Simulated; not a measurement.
## Run report: Ca₈F₁₅ (charge +1), field-gradient calculation (part 2 of 2)

Ca₈F₁₅ (defect cell, 23 atoms in the cell, total charge +1); DFT, PBE, plane waves, PAW, spin-polarised; cutoff 420 eV, 2×2×2 k-mesh, Fermi–Dirac smearing of 0.01 eV, collinear spins. The structure derives from a Materials Project entry. The settings are looser than a standard set-up, so the numbers are not reference values.

Geometry of the input (Å; fractional positions):
```
0.0000  5.5161  5.5161
5.5161  0.0000  5.5161
5.5161  5.5161  0.0000
Ca 0.0000  0.0000  0.0000
Ca -0.0000  0.0000  0.5000
Ca -0.0000  0.5000  0.0000
Ca -0.0000  0.5000  0.5000
Ca 0.5000  -0.0000  0.0000
Ca 0.5000  0.0000  0.5000
Ca 0.5000  0.5000  0.0000
Ca 0.5000  0.5000  0.5000
F  0.3750  0.3750  0.8750
F  0.3750  0.8750  0.3750
F  0.3750  0.8750  0.8750
F  0.8750  0.3750  0.3750
F  0.8750  0.3750  0.8750
F  0.8750  0.8750  0.3750
F  0.8750  0.8750  0.8750
F  0.1250  0.1250  0.1250
F  0.1250  0.1250  0.6250
F  0.1250  0.6250  0.1250
F  0.1250  0.6250  0.6250
F  0.6250  0.1250  0.1250
F  0.6250  0.1250  0.6250
F  0.6250  0.6250  0.1250
F  0.6250  0.6250  0.6250
```

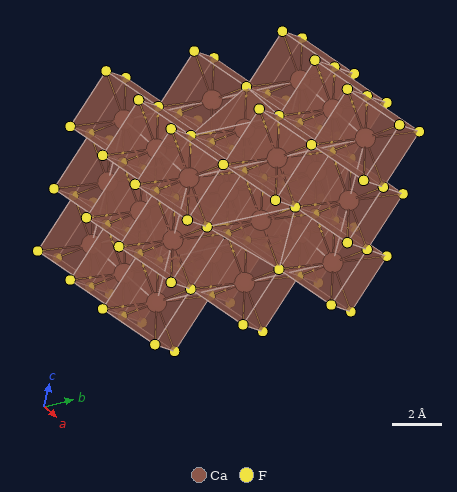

*The input geometry (polyhedral view of the cell of the calculation, seen slightly off an axis; polyhedra are completed across the faces of the cell).*

**Output, continued**
```
--- PAW observables at the nuclei: V_zz in 10²¹ V/m², potentials from the cell's mean, atoms counted from 1 ---
  atom   1  Ca V_zz =    -0.313977   η = 0.0000   by run symmetry: allowed   C_q = +0.3098 MHz
            electrostatic potential = -2213.744731 V   contact ρ = 41252.111710 e/Å³   contact ρ_s (e/Å³): all electrons -0.000000, valence +0.000000
  atom   2  Ca V_zz =    -0.313977   η = 0.0000   by run symmetry: allowed   C_q = +0.3098 MHz
            electrostatic potential = -2213.744731 V   contact ρ = 41252.111710 e/Å³   contact ρ_s (e/Å³): all electrons -0.000000, valence +0.000000
  atom   3  Ca V_zz =    -0.313977   η = 0.0000   by run symmetry: allowed   C_q = +0.3098 MHz
            electrostatic potential = -2213.744731 V   contact ρ = 41252.111710 e/Å³   contact ρ_s (e/Å³): all electrons -0.000000, valence +0.000000
  atom   4  Ca V_zz =    +4.120578   η = 0.0000   by run symmetry: allowed   C_q = -4.0651 MHz
            electrostatic potential = -2212.877648 V   contact ρ = 41252.257924 e/Å³   contact ρ_s (e/Å³): all electrons +0.000000, valence +0.000000
  atom   5  Ca V_zz =    -0.313977   η = 0.0000   by run symmetry: allowed   C_q = +0.3098 MHz
            electrostatic potential = -2213.744731 V   contact ρ = 41252.111710 e/Å³   contact ρ_s (e/Å³): all electrons -0.000000, valence +0.000000
  atom   6  Ca V_zz =    +4.120578   η = 0.0000   by run symmetry: allowed   C_q = -4.0651 MHz
            electrostatic potential = -2212.877648 V   contact ρ = 41252.257924 e/Å³   contact ρ_s (e/Å³): all electrons +0.000000, valence +0.000000
  atom   7  Ca V_zz =    +4.120578   η = 0.0000   by run symmetry: allowed   C_q = -4.0651 MHz
            electrostatic potential = -2212.877648 V   contact ρ = 41252.257924 e/Å³   contact ρ_s (e/Å³): all electrons +0.000000, valence +0.000000
  atom   8  Ca V_zz =    +4.120578   η = 0.0000   by run symmetry: allowed   C_q = -4.0651 MHz
            electrostatic potential = -2212.877648 V   contact ρ = 41252.257924 e/Å³   contact ρ_s (e/Å³): all electrons +0.000000, valence +0.000000
  atom   9  F  V_zz =    +0.611390   η = 0.2053   by run symmetry: allowed
            electrostatic potential = -737.574282 V   contact ρ = 3126.617378 e/Å³   contact ρ_s (e/Å³): all electrons +0.000000, valence +0.000000
  atom  10  F  V_zz =    +0.611390   η = 0.2053   by run symmetry: allowed
            electrostatic potential = -737.574282 V   contact ρ = 3126.617378 e/Å³   contact ρ_s (e/Å³): all electrons +0.000000, valence +0.000000
  atom  11  F  V_zz =    +0.611390   η = 0.2053   by run symmetry: allowed
            electrostatic potential = -737.574282 V   contact ρ = 3126.617378 e/Å³   contact ρ_s (e/Å³): all electrons +0.000000, valence +0.000000
  atom  12  F  V_zz =    +0.611390   η = 0.2053   by run symmetry: allowed
            electrostatic potential = -737.574282 V   contact ρ = 3126.617378 e/Å³   contact ρ_s (e/Å³): all electrons +0.000000, valence +0.000000
  atom  13  F  V_zz =    +0.611390   η = 0.2053   by run symmetry: allowed
            electrostatic potential = -737.574282 V   contact ρ = 3126.617378 e/Å³   contact ρ_s (e/Å³): all electrons +0.000000, valence +0.000000
  atom  14  F  V_zz =    +0.611390   η = 0.2053   by run symmetry: allowed
            electrostatic potential = -737.574282 V   contact ρ = 3126.617378 e/Å³   contact ρ_s (e/Å³): all electrons +0.000000, valence +0.000000
  atom  15  F  V_zz =    -0.000000   η = 0.0000   by run symmetry: forbidden
            electrostatic potential = -737.718864 V   contact ρ = 3126.557529 e/Å³   contact ρ_s (e/Å³): all electrons +0.000000, valence +0.000000
  atom  16  F  V_zz =    +0.000000   η = 0.0000   by run symmetry: forbidden
            electrostatic potential = -737.835773 V   contact ρ = 3126.606523 e/Å³   contact ρ_s (e/Å³): all electrons +0.000000, valence +0.000000
  atom  17  F  V_zz =    +2.483357   η = 0.0093   by run symmetry: allowed
            electrostatic potential = -737.136604 V   contact ρ = 3126.740558 e/Å³   contact ρ_s (e/Å³): all electrons -0.000000, valence +0.000000
  atom  18  F  V_zz =    +2.483357   η = 0.0093   by run symmetry: allowed
            electrostatic potential = -737.136604 V   contact ρ = 3126.740558 e/Å³   contact ρ_s (e/Å³): all electrons -0.000000, valence +0.000000
  atom  19  F  V_zz =    +2.483357   η = 0.0093   by run symmetry: allowed
            electrostatic potential = -737.136604 V   contact ρ = 3126.740558 e/Å³   contact ρ_s (e/Å³): all electrons -0.000000, valence +0.000000
  atom  20  F  V_zz =    +2.483357   η = 0.0093   by run symmetry: allowed
            electrostatic potential = -737.136604 V   contact ρ = 3126.740558 e/Å³   contact ρ_s (e/Å³): all electrons -0.000000, valence +0.000000
  atom  21  F  V_zz =    +2.483357   η = 0.0093   by run symmetry: allowed
            electrostatic potential = -737.136604 V   contact ρ = 3126.740558 e/Å³   contact ρ_s (e/Å³): all electrons -0.000000, valence +0.000000
  atom  22  F  V_zz =    +2.483357   η = 0.0093   by run symmetry: allowed
            electrostatic potential = -737.136604 V   contact ρ = 3126.740558 e/Å³   contact ρ_s (e/Å³): all electrons -0.000000, valence +0.000000
  atom  23  F  V_zz =    -0.000000   η = 0.0000   by run symmetry: forbidden
            electrostatic potential = -737.423086 V   contact ρ = 3126.748382 e/Å³   contact ρ_s (e/Å³): all electrons -0.000000, valence +0.000000
--- Band table (eV; the first three rows and the last of 6) ---
  k-point 0 ↑: bands = ["-33.7017", "-33.6856", "-33.6856", "-33.6856", "-32.8972", "-32.8787", "-32.8787", "-32.8787", "-17.2937", "-17.2937", "-17.1230", "-17.1230", "-17.1230", "-17.0382", "-16.9109", "-16.6807", "-16.5289", "-16.5289", "-16.5289", "-16.4380", "-16.4380", "-16.2022", "-16.0602", "-14.7887", "-14.7887", "-14.7887", "-14.6609", "-14.6609", "-14.6609", "-14.4442", "-14.4442", "-14.4442", "-14.4145", "-14.3989", "-14.3989", "-13.9315", "-13.9315", "-13.9315", "-13.8782", "-13.8782", "-13.8782", "-13.5969", "-13.5969", "-13.5969", "-13.4629", "-13.4629", "-13.2891", "0.4489", "0.4489", "0.4489", "1.0440", "1.0440", "1.0440", "1.2990", "1.3256", "1.3256", "1.3256", "1.3758", "1.3758", "1.4563", "1.4563", "1.4563", "1.4706", "1.4706", "1.4706", "1.5527", "1.5527", "1.5527", "1.8661", "1.8661", "1.8661", "1.9258", "2.1046", "2.1046", "2.1046", "2.1705", "2.1705", "2.1771", "2.1771", "2.1771", "2.5220", "2.5220", "2.5220", "2.6242", "2.6242", "2.6242", "2.7895", "2.7895", "2.7895", "3.0324", "3.0324", "3.0324", "7.9676", "10.5158", "10.5158", "10.5158", "10.7756", "11.6703", "11.6703", "11.9508", "11.9508", "11.9508", "11.9937", "11.9937", "11.9937", "12.1827", "12.1827", "12.3497", "12.3497", "12.3497", "12.4052", "12.4052", "12.4716", "12.4716", "12.4716"]
  k-point 1 ↑: bands = ["-33.6976", "-33.6896", "-33.6856", "-33.6856", "-32.8927", "-32.8833", "-32.8787", "-32.8787", "-17.1623", "-17.1623", "-17.1377", "-17.1377", "-17.0963", "-17.0152", "-16.9353", "-16.7299", "-16.6033", "-16.6033", "-16.5689", "-16.5689", "-16.3944", "-16.2472", "-16.1829", "-14.7812", "-14.7812", "-14.7765", "-14.6600", "-14.5103", "-14.5103", "-14.4979", "-14.4979", "-14.4248", "-14.3615", "-14.3615", "-14.3539", "-13.9326", "-13.8843", "-13.8843", "-13.8019", "-13.8019", "-13.7004", "-13.6865", "-13.6724", "-13.6724", "-13.5645", "-13.5645", "-13.4188", "0.8070", "0.8925", "0.8925", "0.9386", "0.9399", "0.9399", "1.1707", "1.1707", "1.2159", "1.2662", "1.2662", "1.2837", "1.2837", "1.3537", "1.3537", "1.3662", "1.3669", "1.3833", "1.4428", "1.4428", "1.5148", "1.5693", "1.6663", "1.6663", "2.2047", "2.3453", "2.4066", "2.4437", "2.4582", "2.4582", "2.4850", "2.4850", "2.4901", "2.4901", "2.5154", "2.5154", "2.5434", "2.5441", "2.5441", "2.6292", "2.6292", "2.6368", "2.7902", "2.8076", "2.8076", "8.2212", "10.4671", "10.6409", "10.6409", "11.3459", "11.3459", "11.4434", "11.6125", "11.7643", "11.7806", "11.7806", "12.0553", "12.1560", "12.1560", "12.1600", "12.3339", "12.3339", "12.4588", "12.4588", "12.5269", "12.5269", "12.6414", "12.6414"]
  k-point 2 ↑: bands = ["-33.6941", "-33.6931", "-33.6856", "-33.6856", "-32.8882", "-32.8880", "-32.8787", "-32.8787", "-17.1316", "-17.1298", "-17.1017", "-17.0953", "-17.0953", "-17.0248", "-16.9500", "-16.7360", "-16.7043", "-16.6073", "-16.5823", "-16.5823", "-16.4134", "-16.3123", "-16.1482", "-14.7769", "-14.7766", "-14.7766", "-14.5806", "-14.5806", "-14.4854", "-14.4854", "-14.4775", "-14.4637", "-14.4157", "-14.2954", "-14.2759", "-13.8943", "-13.8943", "-13.8165", "-13.8165", "-13.7226", "-13.7226", "-13.7184", "-13.6868", "-13.6395", "-13.6297", "-13.5558", "-13.5476", "0.8366", "0.8366", "0.9479", "0.9479", "0.9610", "0.9610", "1.1066", "1.1152", "1.1551", "1.1551", "1.2069", "1.2680", "1.2680", "1.3989", "1.4020", "1.4461", "1.5039", "1.5233", "1.5233", "1.6272", "1.7704", "1.8345", "1.9505", "1.9505", "1.9922", "2.0125", "2.0308", "2.0490", "2.1001", "2.1001", "2.1189", "2.1205", "2.1350", "2.5146", "2.5146", "2.5399", "2.7056", "2.7056", "2.7585", "2.7585", "2.7914", "2.7914", "2.9778", "2.9993", "2.9993", "8.2573", "10.5506", "10.6088", "10.6088", "11.3498", "11.4507", "11.4507", "11.6974", "11.8499", "11.8675", "11.9046", "12.0770", "12.1530", "12.1530", "12.2641", "12.2977", "12.3882", "12.3882", "12.5087", "12.5287", "12.5470", "12.5581", "12.5581"]
  k-point 2 ↓: bands = ["-33.6941", "-33.6931", "-33.6856", "-33.6856", "-32.8882", "-32.8880", "-32.8787", "-32.8787", "-17.1316", "-17.1298", "-17.1017", "-17.0953", "-17.0953", "-17.0248", "-16.9500", "-16.7360", "-16.7043", "-16.6073", "-16.5823", "-16.5823", "-16.4134", "-16.3123", "-16.1482", "-14.7769", "-14.7766", "-14.7766", "-14.5806", "-14.5806", "-14.4854", "-14.4854", "-14.4775", "-14.4637", "-14.4157", "-14.2954", "-14.2759", "-13.8943", "-13.8943", "-13.8165", "-13.8165", "-13.7226", "-13.7226", "-13.7184", "-13.6868", "-13.6395", "-13.6297", "-13.5558", "-13.5476", "0.8366", "0.8366", "0.9479", "0.9479", "0.9610", "0.9610", "1.1066", "1.1152", "1.1551", "1.1551", "1.2069", "1.2680", "1.2680", "1.3989", "1.4020", "1.4461", "1.5039", "1.5233", "1.5233", "1.6272", "1.7704", "1.8345", "1.9505", "1.9505", "1.9922", "2.0125", "2.0308", "2.0490", "2.1001", "2.1001", "2.1189", "2.1205", "2.1350", "2.5146", "2.5146", "2.5399", "2.7056", "2.7056", "2.7585", "2.7585", "2.7914", "2.7914", "2.9778", "2.9993", "2.9993", "8.2573", "10.5506", "10.6088", "10.6088", "11.3498", "11.4507", "11.4507", "11.6974", "11.8499", "11.8675", "11.9046", "12.0770", "12.1530", "12.1530", "12.2641", "12.2977", "12.3882", "12.3882", "12.5087", "12.5287", "12.5470", "12.5581", "12.5581"]
--- Löwdin populations: 23 sites ---
  site symbol       q [e]    m [muB]
     0     Ca      8.2545     0.0000
     1     Ca      8.2545     0.0000
     2     Ca      8.2545     0.0000
     3     Ca      8.2487     0.0000
     4     Ca      8.2545     0.0000
     5     Ca      8.2487     0.0000
     6     Ca      8.2487     0.0000
     7     Ca      8.2487     0.0000
     8      F      7.7640     0.0000
     9      F      7.7640     0.0000
    10      F      7.7640     0.0000
    11      F      7.7640     0.0000
    12      F      7.7640     0.0000
    13      F      7.7640     0.0000
    14      F      7.7640     0.0000
    15      F      7.7641     0.0000
    16      F      7.7592     0.0000
    17      F      7.7592     0.0000
    18      F      7.7592     0.0000
    19      F      7.7592     0.0000
    20      F      7.7592     0.0000
    21      F      7.7592     0.0000
    22      F      7.7474     0.0000
  spilling = 0.008547 (of n_electrons = 184.000000)
```

**Key numbers**

- outcome: converged
- electrons treated: 184
- free energy: −26714.2282 eV
- Fermi energy: 5.506 eV
- gap on the k-point mesh: 4.94 eV
- net moment of the cell: 0.00 μB
- integrated absolute moment: 0.00 μB
- pressure: 1.19 GPa
- field gradient V_zz (10²¹ V/m²): Ca −0.31, Ca −0.31, Ca −0.31, Ca 4.12, Ca −0.31, Ca 4.12, Ca 4.12, Ca 4.12 (the first 8 of 23 sites)
- largest force (length of the vector): 1.650 eV/Å
- hardware: 1 thread of an x86-64 CPU, shared host
- wall time: 6.5 s
- peak memory: 0.81 GiB

**Notes**

Settings noted for this run: magnetization = {"spin_polarized": true}, scf.lower_state_search = "off", kpoints.mp_grid.grid = [2, 2, 2]. These settings are looser than, or depart from, a standard set-up, so the numbers are not reference values for this system. The program warns: spin is on but no starting moments are given.
